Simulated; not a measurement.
## Band-structure calculation of Ge

Ge (P-1, 4 atoms in the cell), computed with DFT, PBE, all-electron LAPW, scalar-relativistic, no spin polarisation.

The structure derives from a Materials Project entry. It belongs to a series of runs on one base structure; here: equal xy, yz and zx shear strains of -3 %. Figures and captions count atoms from 1; the log counts them from 0 in places.

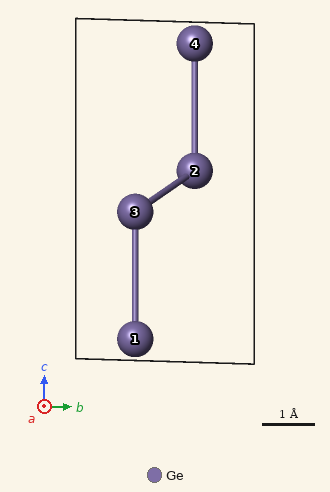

**Figure 1.** The structure as given in the input (ball-and-stick view of the cell of the calculation, along the a axis; atoms are numbered from 1 in the order of the input).

Key numbers:

| quantity | value |
| --- | --- |
| outcome | converged |
| space group (tolerance 0.01 Å) | P-1 (2) |
| electrons in bands | 88 |
| free energy | −228465.0825 eV |
| Fermi energy | 9.966 eV |
| pressure | 3.07 GPa |
| largest force (length of the vector) | 0.493 eV/Å |
| hardware | 1 thread of Intel Xeon (Sapphire Rapids), 64 GiB of memory available, shared host |
| wall time | 6.9 min |
| peak memory | 2.6 GiB |

The input:
```yaml
crystal:
  lattice:
    - [3.9975858431, -0.0599637876, -0.0599637876]
    - [-2.050723085, 3.4919927878, -0.0219482696]
    - [-0.0989906692, -0.0989906692, 6.59937795]
  atoms:
    - { symbol: Ge, position: [0.6666666667, 0.3333333333, 0.06290125] }
    - { symbol: Ge, position: [0.3333333333, 0.6666666667, 0.56290125] }
    - { symbol: Ge, position: [0.6666666667, 0.3333333333, 0.43709875] }
    - { symbol: Ge, position: [0.3333333333, 0.6666666667, 0.93709875] }
kpoints:
  mp_grid: { grid: [11, 11, 6] }
  band_path:
    path:
      - [0.0, 0.0, 0.0]
      - [0.0, 0.0, 0.5]
      - [-0.5, 0.5, 0.0]
      - [0.0, 0.0, 0.0]
      - [0.0, -0.5, 0.0]
      - [-0.5, 0.0, 0.5]
      - [0.0, 0.0, 0.0]
      - [-0.5, 0.0, 0.0]
      - [0.0, -0.5, 0.5]
    npoints: 5
scf:
  occupations: { method: fermi_dirac, width: 0.05 }
hamiltonian:
  xc: pbe
  pseudopotentials: { kind: all_electron, lapw: { basis_error: 0.001 } }
output:
  forces: true
  stress: true
  eigenvalues: true
```

Run as:
```bash
dft run input.yaml --threads 1 --pin off --max-ram 4096MiB --backend cpu --events-out ev --progress --plain --runs-dir out
```

Log:
```
LAPW: plane waves up to 9.385 Å⁻¹, error target 1.0e-3 eV per atom; small_component_spin mean_spin; Ge in spheres of 1.196 Å, 22 of its electrons in bands, Dirac shells [] (how accurate: hamiltonian.pseudopotentials.lapw.basis_error, Limitations)
Engine: dft, x86_64-unknown-linux-gnu
Pseudopotentials: kind: all_electron
Pseudopotential: Ge, LAPW, valence charge 22, lapw/all_electron/scalar/gaussian/Ge, Koelling and Harmon's equation, gaussian nucleus
Functional definition: PBE
  parameter kappa = 0.804
  parameter beta = 0.06672455060314922
  exchange = pbe_x(kappa = kappa, mu = beta*pi^2/3)
  correlation = pbe_c(beta = beta)
Crystal: 4 atoms, lattice volume = 91.271 Å³
Basis set: ecut = 335.5764752086281 eV, 1261 PW (Γ), FFT grids on a1+a2, −a1, a3, exchange–correlation at level 2
Bands: 53, of which v1, the nominal top of the filled ones, is band 44 counted from 1 (43 counted from 0)
Symmetry: 2 space group operations
Space group: P-1 (ITA 2), of the structure as read, at distance tolerance 4.5e-5 Å
k-points: 364 of 726
Non-local potential: Ge, projectors of the file, none
Initial density: superposition of atomic densities (chi_scale 0.1, normalization cell)
Initial wavefunctions: plane waves of lowest kinetic energy (no species holds an atomic orbital)
Functional: x = pbe(κ = 0.804, μ = 0.2195149727645171), c = pbe(β = 0.06672455060314922)
iter 1 solved again at ethr=9.66e-4 eV; its pass at ethr=1.00e-1 eV (dr2=8.50e-1 eV) is discarded
SCF iter   1: F=—  HF=-228465.238821 eV  |F-HF|=—  |Δ(HF+E_count)|=         —  Δρ=2.91e-2  dr2=8.55e-1  ethr=9.66e-4  ⟨swp⟩=2.0  Hψ=118435  notcnv=0
preconditioner: auto → Kerker (q_TF=auto, 2.712 Å⁻¹)  [metal: Δε(μ)=0.024 eV  Ē_g=23.807 eV  σ=0.050 eV  W_gap=0.12  n_scr=34 (ndim 8)  ℏωp=29.1 eV  f_vac=0.084  D(μ)=0.12/eV (n_scr^D=0)]
SCF iter   2: F=—  HF=-228465.180390 eV  |F-HF|=—  |Δ(HF+E_count)|=   5.84e-2  Δρ=2.06e-2  dr2=5.26e-1  ethr=9.66e-4  ⟨swp⟩=2.0  Hψ=54056  notcnv=0
SCF iter   3: F=—  HF=-228465.145752 eV  |F-HF|=—  |Δ(HF+E_count)|=   3.46e-2  Δρ=6.99e-3  dr2=9.46e-2  ethr=5.97e-4  ⟨swp⟩=2.0  Hψ=57156  notcnv=0
SCF iter   4: F=—  HF=-228465.074951 eV  |F-HF|=—  |Δ(HF+E_count)|=   7.08e-2  Δρ=4.17e-3  dr2=3.03e-2  ethr=1.07e-4  ⟨swp⟩=2.0  Hψ=53907  notcnv=0
SCF iter   5: F=—  HF=-228465.077563 eV  |F-HF|=—  |Δ(HF+E_count)|=         —  Δρ=1.52e-3  dr2=3.41e-3  ethr=3.44e-5  ⟨swp⟩=2.6  Hψ=57407  notcnv=0
the basis was enlarged: its passes take 259.0 KiB over the memory plan, 1 of 1 planned eigensolver slots
iter 6 solved again at ethr=3.25e-7 eV; its pass at ethr=3.88e-6 eV (dr2=2.86e-4 eV) is discarded
SCF iter   6: F=—  HF=-228465.081742 eV  |F-HF|=—  |Δ(HF+E_count)|=   4.18e-3  Δρ=4.77e-4  dr2=2.86e-4  ethr=3.25e-7  ⟨swp⟩=2.0  Hψ=97271  notcnv=0
SCF iter   7: F=—  HF=-228465.082415 eV  |F-HF|=—  |Δ(HF+E_count)|=   6.72e-4  Δρ=1.38e-4  dr2=2.67e-5  ethr=3.25e-7  ⟨swp⟩=3.0  Hψ=56898  notcnv=0
SCF iter   8: F=—  HF=-228465.082472 eV  |F-HF|=—  |Δ(HF+E_count)|=   5.70e-5  Δρ=5.06e-5  dr2=4.28e-6  ethr=3.03e-8  ⟨swp⟩=3.0  Hψ=56839  notcnv=0
SCF iter   9: F=—  HF=-228465.082476 eV  |F-HF|=—  |Δ(HF+E_count)|=   3.92e-6  Δρ=1.82e-5  dr2=4.11e-7  ethr=4.86e-9  ⟨swp⟩=3.0  Hψ=56840  notcnv=0
SCF iter  10: F=—  HF=-228465.082475 eV  |F-HF|=—  |Δ(HF+E_count)|=   5.86e-7  Δρ=1.30e-5  dr2=1.67e-7  ethr=4.67e-10  ⟨swp⟩=2.9  Hψ=54552  notcnv=0
SCF iter  11: F=-228465.082476 eV  HF=-228465.082475 eV  |F-HF|=1.39e-7  |Δ(HF+E_count)|=   2.73e-7  Δρ=6.59e-6  dr2=4.84e-8  ethr=1.90e-10  ⟨swp⟩=3.0  Hψ=56840  notcnv=0
SCF 1 converged in 11 iterations: F = -228465.082476 eV  dr2 = 4.84e-8
```

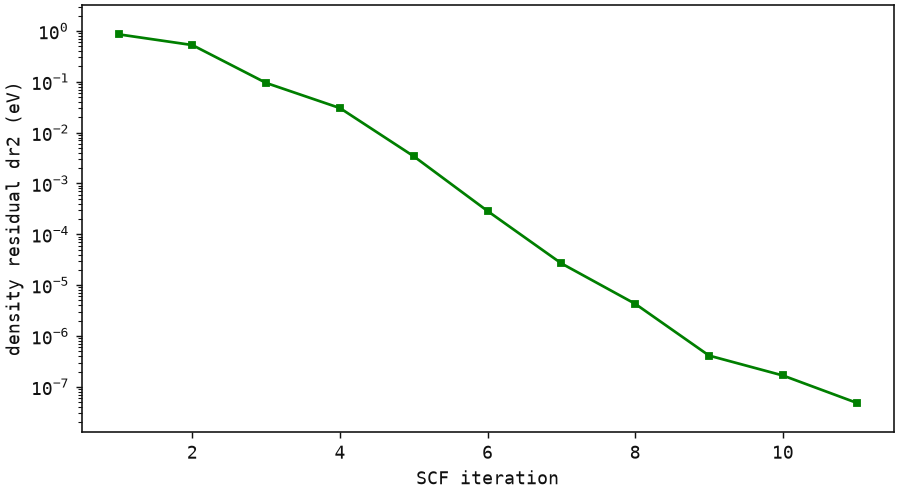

**Figure 2.** Convergence of the self-consistent field: density residual dr2 against the SCF iteration. The residual falls at every step.

```
NSCF: frozen V_eff on 41 k-points
SCF converged after 11 iterations
Free energy (F): -228465.082476 eV
Harris-Foulkes:  -228465.082475 eV  (|F-HF|=1.39e-7)
Internal energy: -228465.081211 eV  (E = F + TS)
E sigma→0 (E₀):  -228465.081843 eV
Entropy (-TS):   -0.001264 eV (-0.316 meV/atom)
Fermi energy:    9.965849 eV
--- Per-component energies (eV) ---
  E_band       = -4180.219236
  E_kinetic    = 233259.832543
  E_xc         = -8681.634029
  E_electrostatic = -453043.279725  (all electrons and nuclei)
  E_smearing   = -0.001264  (= −TS)
  E_closure    = 0.000000  (closes the sum)
  E_atoms      = -228447.199669  (free atoms, spherical and without spin; not in F)
  Σ components = -228465.082476   (vs F -228465.082476, Δ=0.00e0)
  Basis errors (estimates in eV, not in F): energy 4.3e-4 per atom: plane waves 4.0e-4 (2.4e-4 summed), levels above the bands 1.4e-63, relativity 6.9e-8, radial functions 3.2e-5, core shells 7.7e-11; eigenvalues (radial functions only) 3.3e-7; not estimated: angular momenta, meshes, grids; target (lapw.basis_error) 1.0e-3; muffin-tin radii Ge 1.196 Å
--- Forces (eV/Å), atoms counted from 1 ---
  atom   1  Ge    -0.05824261     0.18100406     0.01243607
  atom   2  Ge     0.44731957     0.20505667     0.03394141
  atom   3  Ge    -0.44731957    -0.20505667    -0.03394141
  atom   4  Ge     0.05824261    -0.18100406    -0.01243607
  max |Σ_I F_I| component: 1.39e-17 eV/Å
--- Stress (GPa, compression-positive) ---
        3.164926       2.106672       1.469088
        2.106672       3.122254       1.465386
        1.469088       1.465386       2.914181
  P = ⅓ Tr σ = 3.0671 GPa (30.671 kbar)
--- Band table (eV; the first three rows and the last of 364) ---
  k-point 0: bands = ["-153.9083", "-153.9066", "-153.9065", "-153.9049", "-101.0436", "-101.0424", "-101.0410", "-101.0395", "-101.0371", "-101.0362", "-101.0361", "-101.0344", "-101.0337", "-101.0300", "-101.0264", "-101.0256", "-14.9848", "-14.9639", "-14.9473", "-14.9254", "-14.9207", "-14.9205", "-14.9089", "-14.9060", "-14.8597", "-14.8533", "-14.7357", "-14.7275", "-14.7180", "-14.7098", "-14.7090", "-14.6821", "-14.6792", "-14.6774", "-14.6592", "-14.6395", "-2.8568", "-0.8148", "2.3168", "8.3778", "8.4989", "9.7263", "9.8248", "9.8908", "9.9964", "10.1401", "12.0588", "12.3501", "12.6620", "14.3338", "14.6219", "16.0918", "17.1248"]
  k-point 1: bands = ["-153.9083", "-153.9067", "-153.9064", "-153.9049", "-101.0435", "-101.0424", "-101.0410", "-101.0395", "-101.0371", "-101.0363", "-101.0360", "-101.0346", "-101.0335", "-101.0300", "-101.0264", "-101.0256", "-14.9833", "-14.9626", "-14.9491", "-14.9263", "-14.9257", "-14.9204", "-14.9032", "-14.9017", "-14.8627", "-14.8570", "-14.7329", "-14.7255", "-14.7176", "-14.7101", "-14.7094", "-14.6896", "-14.6770", "-14.6718", "-14.6606", "-14.6412", "-2.7732", "-1.0797", "2.7507", "8.2224", "8.4558", "8.5727", "9.8139", "9.9033", "9.9428", "11.0539", "12.2350", "12.4996", "12.8007", "14.1450", "14.4326", "16.3434", "17.3717"]
  k-point 2: bands = ["-153.9083", "-153.9068", "-153.9063", "-153.9049", "-101.0434", "-101.0426", "-101.0410", "-101.0395", "-101.0371", "-101.0363", "-101.0357", "-101.0350", "-101.0332", "-101.0300", "-101.0264", "-101.0256", "-14.9795", "-14.9612", "-14.9507", "-14.9354", "-14.9249", "-14.9211", "-14.8934", "-14.8918", "-14.8706", "-14.8667", "-14.7264", "-14.7210", "-14.7160", "-14.7127", "-14.7093", "-14.6985", "-14.6749", "-14.6659", "-14.6617", "-14.6461", "-2.5256", "-1.6104", "3.7836", "6.6292", "8.6581", "8.7705", "9.4397", "9.5427", "10.1871", "11.0693", "12.6416", "12.8947", "13.6970", "13.9014", "13.9899", "16.8370", "17.1354"]
  k-point 363: bands = ["-153.9077", "-153.9071", "-153.9061", "-153.9054", "-101.0441", "-101.0426", "-101.0414", "-101.0385", "-101.0381", "-101.0361", "-101.0356", "-101.0348", "-101.0328", "-101.0296", "-101.0264", "-101.0262", "-14.9909", "-14.9780", "-14.9685", "-14.9537", "-14.9141", "-14.8790", "-14.8558", "-14.8459", "-14.8249", "-14.8044", "-14.7829", "-14.7806", "-14.7712", "-14.7434", "-14.7274", "-14.7113", "-14.6610", "-14.6463", "-14.6380", "-14.6280", "-1.0493", "0.6867", "1.4801", "3.4157", "5.5593", "6.5135", "7.7880", "7.8438", "11.0025", "11.4924", "13.1016", "13.4305", "14.4388", "15.3210", "17.6652", "18.0264", "18.2956"]
```

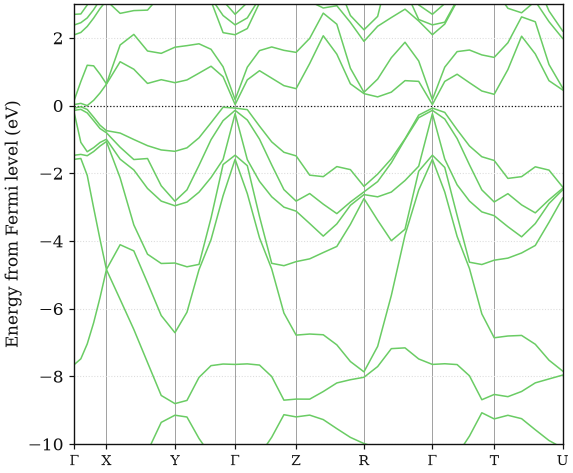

**Figure 3.** Band structure along Γ–X–Y–Γ–Z–R–Γ–T–U, with energies from the Fermi level.

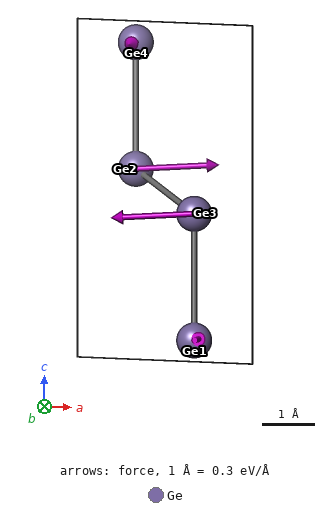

**Figure 4.** Forces on the atoms as pink arrows (ball-and-stick view of the cell of the calculation, along the b axis; atoms are numbered from 1 in the order of the input). The largest act on Ge2, Ge3 (0.49 eV/Å); Ge1, Ge4 (0.19 eV/Å). The geometry is not a stationary point of this energy.
